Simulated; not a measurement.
## What a change does: single-point calculation on BN

System: BN (F-43m, 2 atoms in the cell).
Method of run A: DFT PBEsol + D3(BJ), scalar-relativistic, plane waves, PAW, no spin polarisation.

The structure derives from an entry of the Crystallography Open Database. Text and figures count atoms from 1; the logs count them from 0 in places.

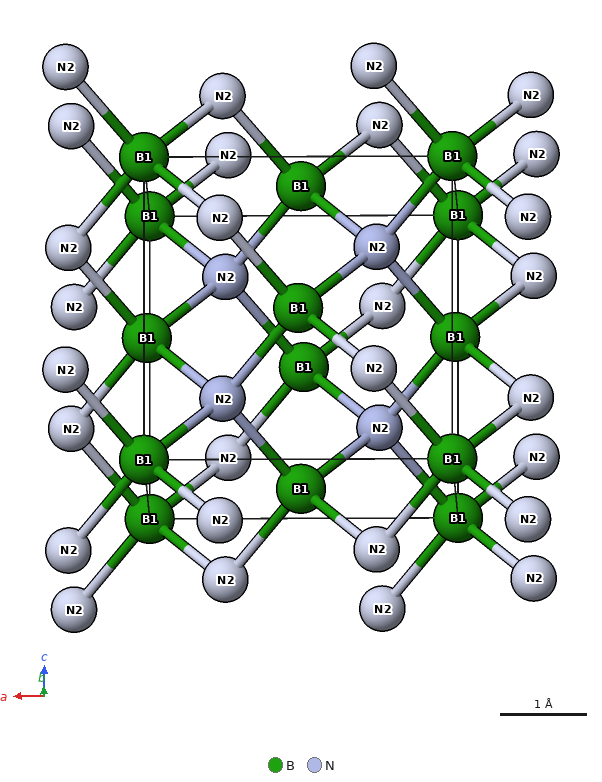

The input geometry (ball-and-stick view of the cell 4 times as large as that of the calculation, set on its symmetry axes, seen at an oblique angle; neighbours outside the cell are drawn fainter; atoms are numbered from 1 in the order of the input). An atom can appear more than once, as a periodic image.

The input, run A:
```yaml
crystal:
  lattice:
    - [0.0, 1.8074995743, 1.8074995743]
    - [1.8074995743, 0.0, 1.8074995743]
    - [1.8074995743, 1.8074995743, 0.0]
  atoms:
    - { symbol: B, position: [0.0, 0.0, 0.0] }
    - { symbol: "N", position: [0.75, 0.75, 0.75] }
basis:
  ecutwfc: 420
  ecutrho_ratio: 4
kpoints:
  mp_grid: { grid: [12, 12, 12] }
hamiltonian:
  xc: pbesol
  dispersion: d3bj
scf:
  occupations: { method: gaussian, width: 0.05 }
output:
  forces: true
  stress: true
  eigenvalues: true
```

Command:
```bash
dft run input.yaml --threads 4 --pin off --max-ram 8192MiB --backend cpu --events-out ev --progress --plain --runs-dir out
```

Hardware: 4 threads of Arm Neoverse V1, 24 GiB of memory available, shared host.

Output, shortened to warnings, some set-up lines, iterations and results (run A):
```
Basis set: ecut = 420 eV, 259 PW (Γ), exchange–correlation on 36×36×36 points (8 copies of the dense FFT grid, shifted against one another)
Symmetry: 24 space group operations
k-points: 72 of 1728 (time reversal used)
Initial density: superposition of atomic densities (neutral atoms: chi_scale 0, normalization atom), corrected by the library's trained network
[...]
SCF iter   1: F=—  HF=-534.125964 eV  |F-HF|=—  |Δ(HF+E_count)|=         —  Δρ=8.93e-3  dr2=7.24e-3  ethr=1.77e-3  ⟨swp⟩=4.3  Hψ=3648  notcnv=0
SCF iter   2: F=—  HF=-534.123769 eV  |F-HF|=—  |Δ(HF+E_count)|=   2.19e-3  Δρ=2.53e-3  dr2=5.85e-4  ethr=9.05e-5  ⟨swp⟩=2.3  Hψ=1481  notcnv=0
SCF iter   3: F=—  HF=-534.123598 eV  |F-HF|=—  |Δ(HF+E_count)|=   1.71e-4  Δρ=8.35e-4  dr2=5.95e-5  ethr=7.31e-6  ⟨swp⟩=2.0  Hψ=837  notcnv=0
SCF iter   4: F=—  HF=-534.123587 eV  |F-HF|=—  |Δ(HF+E_count)|=   1.10e-5  Δρ=1.54e-4  dr2=1.53e-6  ethr=7.43e-7  ⟨swp⟩=2.0  Hψ=864  notcnv=0
SCF iter   5: F=-534.123587 eV  HF=-534.123587 eV  |F-HF|=2.40e-9  |Δ(HF+E_count)|=   1.48e-7  Δρ=9.67e-6  dr2=4.15e-9  ethr=1.91e-8  ⟨swp⟩=2.0  Hψ=858  notcnv=0
SCF iter   6: F=-534.123587 eV  HF=-534.123587 eV  |F-HF|=2.48e-11  |Δ(HF+E_count)|=   2.91e-9  Δρ=8.23e-7  dr2=1.74e-11  ethr=5.19e-11  ⟨swp⟩=1.2  Hψ=1856  notcnv=0
SCF 1 converged in 6 iterations: F = -534.123587 eV  dr2 = 1.74e-11
SCF converged after 6 iterations
Free energy (F): -534.123587 eV
Harris-Foulkes:  -534.123587 eV  (|F-HF|=2.48e-11)
Internal energy: -534.123587 eV  (E = F + TS)
E sigma→0 (E₀):  -534.123587 eV
Fermi energy:    13.278907 eV
--- Per-component energies (eV) ---
  E_band       = 25.910131
  E_kinetic    = 184.960473
  E_local      = -174.378908  (includes V_loc(G=0)·N_el)
  E_nonlocal   = 56.699675
  E_hartree    = 48.432348
  E_xc         = -92.666737
  E_vxc        = -115.684176  (∫ρ·V_xc dr)
  E_paw        = -198.540694  (= ΣΔE_a)
  E_vpaw       = -22.551752  (= ΣTr[D̂ρ^β])
  E_aug_tail   = 0.000100  (compensation charges beyond the density's cutoff)
  E_ewald      = -358.384734
  E_disp       = -0.287920  (pairwise vdW)
  E_core_change = 0.042810  (= ΣΔE_core)
  E_smearing   = -0.000000  (= −TS)
  E_closure    = -0.000000  (closes the sum)
  Σ components = -534.123587   (vs F -534.123587, Δ=0.00e0)
--- Forces (eV/Å), atoms counted from 1 ---
  atom   1  B     -0.00000000    -0.00000000     0.00000000
  atom   2  N      0.00000000     0.00000000     0.00000000
  max |Σ_I F_I| component: 5.55e-16 eV/Å
--- Stress (GPa, compression-positive) ---
       -6.917390       0.000000       0.000000
        0.000000      -6.917390       0.000000
       -0.000000       0.000000      -6.917390
  P = ⅓ Tr σ = -6.9174 GPa (-69.174 kbar)
```

The input of run B differs as follows (lines with − go, lines with + come):
```diff
-  dispersion: d3bj
```

What does this change do to the results?

The total energies belong to different models, so their difference says nothing on which is more stable or more accurate. The pressure goes from −6.92 to −2.94 GPa. The dispersion correction adds attraction between all atoms, which pulls the cell inwards and lowers the pressure. The number of SCF iterations is the same.

Output, shortened to warnings, some set-up lines, iterations and results (run B):
```
Basis set: ecut = 420 eV, 259 PW (Γ), exchange–correlation on 36×36×36 points (8 copies of the dense FFT grid, shifted against one another)
Symmetry: 24 space group operations
k-points: 72 of 1728 (time reversal used)
Initial density: superposition of atomic densities (neutral atoms: chi_scale 0, normalization atom), corrected by the library's trained network
[...]
SCF iter   1: F=—  HF=-533.838044 eV  |F-HF|=—  |Δ(HF+E_count)|=         —  Δρ=8.93e-3  dr2=7.24e-3  ethr=1.77e-3  ⟨swp⟩=4.3  Hψ=3648  notcnv=0
SCF iter   2: F=—  HF=-533.835849 eV  |F-HF|=—  |Δ(HF+E_count)|=   2.19e-3  Δρ=2.53e-3  dr2=5.85e-4  ethr=9.05e-5  ⟨swp⟩=2.3  Hψ=1481  notcnv=0
SCF iter   3: F=—  HF=-533.835678 eV  |F-HF|=—  |Δ(HF+E_count)|=   1.71e-4  Δρ=8.35e-4  dr2=5.95e-5  ethr=7.31e-6  ⟨swp⟩=2.0  Hψ=837  notcnv=0
SCF iter   4: F=—  HF=-533.835667 eV  |F-HF|=—  |Δ(HF+E_count)|=   1.10e-5  Δρ=1.54e-4  dr2=1.53e-6  ethr=7.43e-7  ⟨swp⟩=2.0  Hψ=864  notcnv=0
SCF iter   5: F=-533.835667 eV  HF=-533.835667 eV  |F-HF|=2.40e-9  |Δ(HF+E_count)|=   1.48e-7  Δρ=9.67e-6  dr2=4.15e-9  ethr=1.91e-8  ⟨swp⟩=2.0  Hψ=858  notcnv=0
SCF iter   6: F=-533.835667 eV  HF=-533.835667 eV  |F-HF|=2.48e-11  |Δ(HF+E_count)|=   2.91e-9  Δρ=8.23e-7  dr2=1.74e-11  ethr=5.19e-11  ⟨swp⟩=1.2  Hψ=1856  notcnv=0
SCF 1 converged in 6 iterations: F = -533.835667 eV  dr2 = 1.74e-11
SCF converged after 6 iterations
Free energy (F): -533.835667 eV
Harris-Foulkes:  -533.835667 eV  (|F-HF|=2.48e-11)
Internal energy: -533.835667 eV  (E = F + TS)
E sigma→0 (E₀):  -533.835667 eV
Fermi energy:    13.278907 eV
--- Per-component energies (eV) ---
  E_band       = 25.910131
  E_kinetic    = 184.960473
  E_local      = -174.378908  (includes V_loc(G=0)·N_el)
  E_nonlocal   = 56.699675
  E_hartree    = 48.432348
  E_xc         = -92.666737
  E_vxc        = -115.684176  (∫ρ·V_xc dr)
  E_paw        = -198.540694  (= ΣΔE_a)
  E_vpaw       = -22.551752  (= ΣTr[D̂ρ^β])
  E_aug_tail   = 0.000100  (compensation charges beyond the density's cutoff)
  E_ewald      = -358.384734
  E_core_change = 0.042810  (= ΣΔE_core)
  E_smearing   = -0.000000  (= −TS)
  E_closure    = -0.000000  (closes the sum)
  Σ components = -533.835667   (vs F -533.835667, Δ=0.00e0)
--- Forces (eV/Å), atoms counted from 1 ---
  atom   1  B     -0.00000000    -0.00000000     0.00000000
  atom   2  N      0.00000000     0.00000000     0.00000000
  max |Σ_I F_I| component: 5.55e-16 eV/Å
--- Stress (GPa, compression-positive) ---
       -2.944990       0.000000       0.000000
        0.000000      -2.944990       0.000000
       -0.000000       0.000000      -2.944990
  P = ⅓ Tr σ = -2.9450 GPa (-29.450 kbar)
```

The two runs side by side:

```csv
quantity,run A,run B
outcome,converged,converged
free energy per atom (eV),−267.0618,−266.9178
gap on the mesh (eV),4.29,4.29
pressure (GPa),−6.92,−2.94
largest force (eV/Å),0.000,0.000
SCF iterations,6,6
irreducible k-points,72,72
plane waves at Γ,259,259
```

For run A: The cell is under a tension of 6.9 GPa at this level, so it is not at its volume of zero pressure.

Time and hardware: two timed runs behind this (inputs of 2 atoms) took 0.39 s of wall time each, on 4 threads of Arm Neoverse V1. For example: PBEsol single point, 0.39 s. The machines were shared, so the times are rough. The program was a development build.
